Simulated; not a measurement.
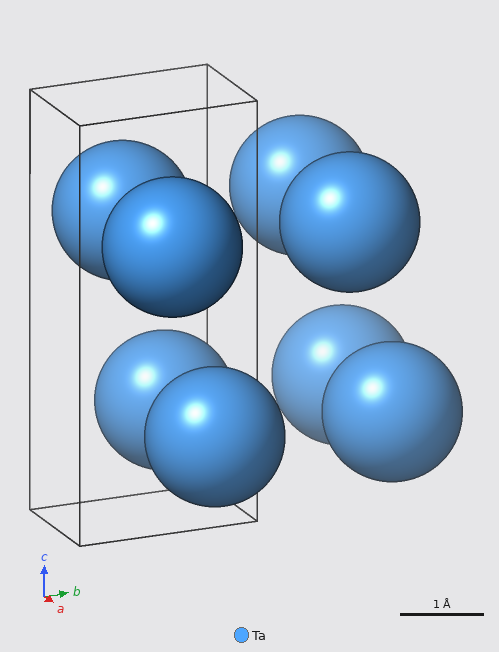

The starting point is a symmetric starting cell of Ta. The picture is a spheres-only view of the cell of the calculation, repeated 2 × 2 × 1 with one cell outlined, seen slightly off an axis.

Level of theory: DFT PBE, scalar-relativistic, plane waves, PAW. Set-up: plane-wave cutoff 420 eV; k-point mesh 18 × 18 × 8; occupations gaussian; smearing width 0.1 eV; no spin polarisation.

Change: The cell is strained by +7.7 % along c and +1.7 % across it (volume +11.3 %), the atoms keeping their fractional coordinates. No relaxation follows. The starting cell wasn't computed here and needn't be at equilibrium, so the pressure needn't be due to the change alone.

Question: What is the effect?

Answer: The pressure is −15.8 GPa (not all of it need come from the change, since the unchanged cell can be under pressure at this level too). The principal stresses (compression positive) are −20.9 GPa along c and −13.3 GPa across it. All forces vanish by symmetry. Near-neighbour distances before and after: Ta–Ta 3.078 → 3.261 Å, Ta–Ta 2.900 → 2.949 Å. The space group stays P6_3/mmc (No. 194).

Drawn alike, the variant:

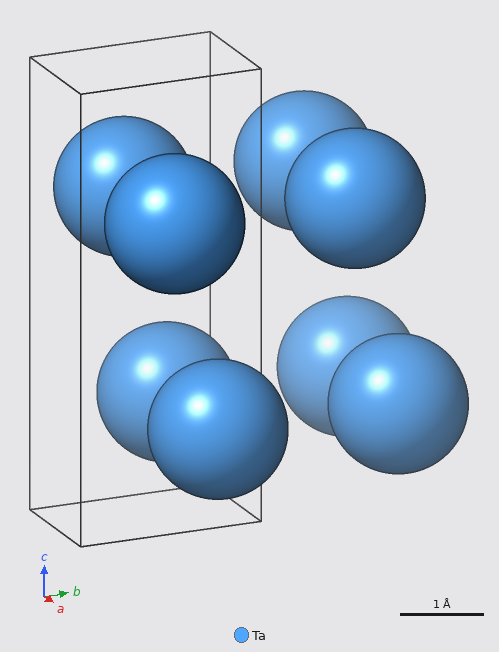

The PBE single point behind this (2 atoms in its input) took 7.6 s on one thread (processor not recorded). The command was `dft run input.yaml --threads 1 --pin off --max-ram 1331MiB --backend cpu --events-out ev --progress --plain --runs-dir out`. The program was a development build.
